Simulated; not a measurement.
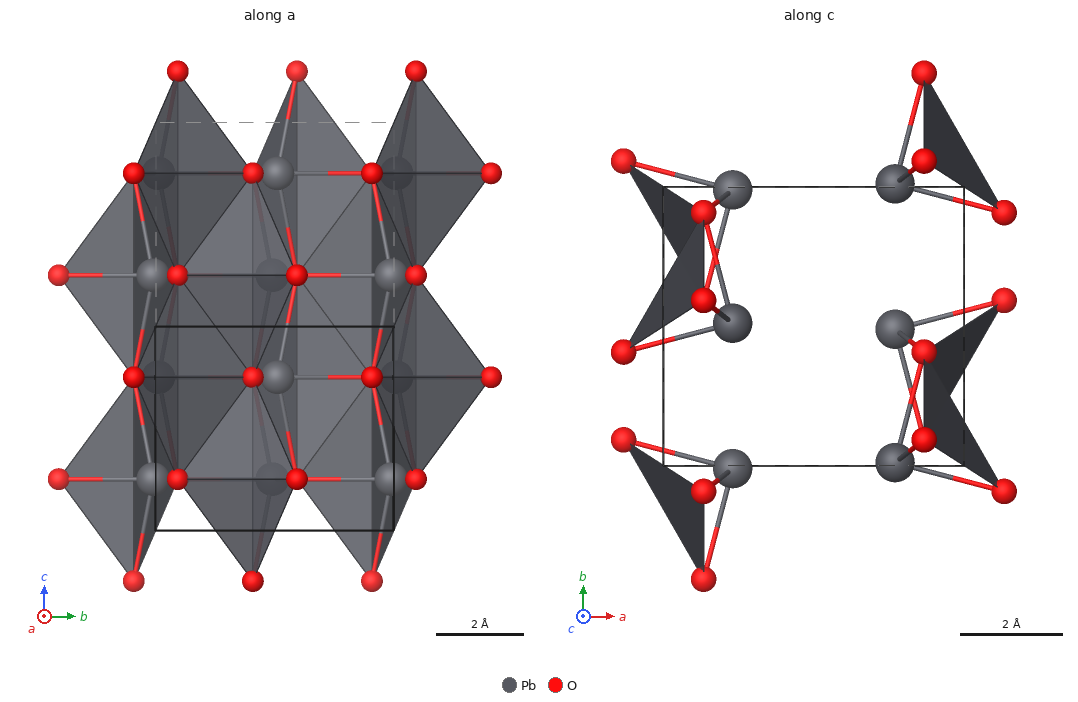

The image is a polyhedral drawing of a crystal, viewed along the a axis and along the c axis. One simulation cell is drawn solid; the view covers 1×1×2 cells. Some neighbours outside the box are added.

Input for the calculation:
```yaml
crystal:
  lattice:
    - [5.9308856117, 0.0, 0.0]
    - [0.0, 5.5012422457, 0.0]
    - [0.0, 0.0, 4.7082397502]
  atoms:
    - { symbol: Pb, position: [0.2297951334, -0.0107543641, 0.25] }
    - { symbol: Pb, position: [0.7702048666, 1.0107543641, 0.75] }
    - { symbol: Pb, position: [0.2297951334, 0.5107543641, 0.75] }
    - { symbol: Pb, position: [0.7702048666, 0.4892456359, 0.25] }
    - { symbol: O, position: [0.8668887855, 0.0925092814, 0.25] }
    - { symbol: O, position: [0.1331112145, 0.9074907186, 0.75] }
    - { symbol: O, position: [0.8668887855, 0.4074907186, 0.75] }
    - { symbol: O, position: [0.1331112145, 0.5925092814, 0.25] }
kpoints:
  mp_grid: { grid: [4, 4, 4] }
  band_path:
    path:
      - [0.0, 0.0, 0.0]
      - [0.5, 0.0, 0.0]
      - [0.5, 0.5, 0.0]
      - [0.0, 0.5, 0.0]
      - [0.0, 0.0, 0.5]
      - [0.5, 0.0, 0.5]
      - [0.5, 0.5, 0.5]
      - [0.0, 0.5, 0.5]
      - [-0.5, 0.434896, 0.364583]
      - [0.5, 0.5, 0.35]
    npoints: 1
hamiltonian:
  xc: pbe0
scf:
  occupations: { method: fixed }
  n_extra_bands: 6
output:
  forces: true
  stress: true
  eigenvalues: true
```
Run as:
```sh
dft run input.yaml --threads 4 --pin off --max-ram 7372MiB --backend cpu --events-out ev --progress --plain --runs-dir out
```

The calculation used DFT, PBE0, plane waves, PAW, with a cutoff energy of 420 eV, 4×4×4 k-points, no spin polarisation.

### What is the band gap, if any?

An insulator at this level, with a gap of 3.61 eV, indirect; the smallest direct gap is 3.89 eV.

### State the hydrostatic pressure.

The computed pressure is 0.7 GPa (compressed: it would expand).

Its origin is a structure as deposited in the Crystallography Open Database. Earlier steps of the study may have refined or changed the cell and positions. It went into a calculation with the program.

The PBE0 single point behind this (8 atoms in its input) took 2.6 min of wall time on 4 threads of Arm Neoverse V2, with a peak memory of 4.2 GiB. The host was shared, so the time is rough. The program was a development build.
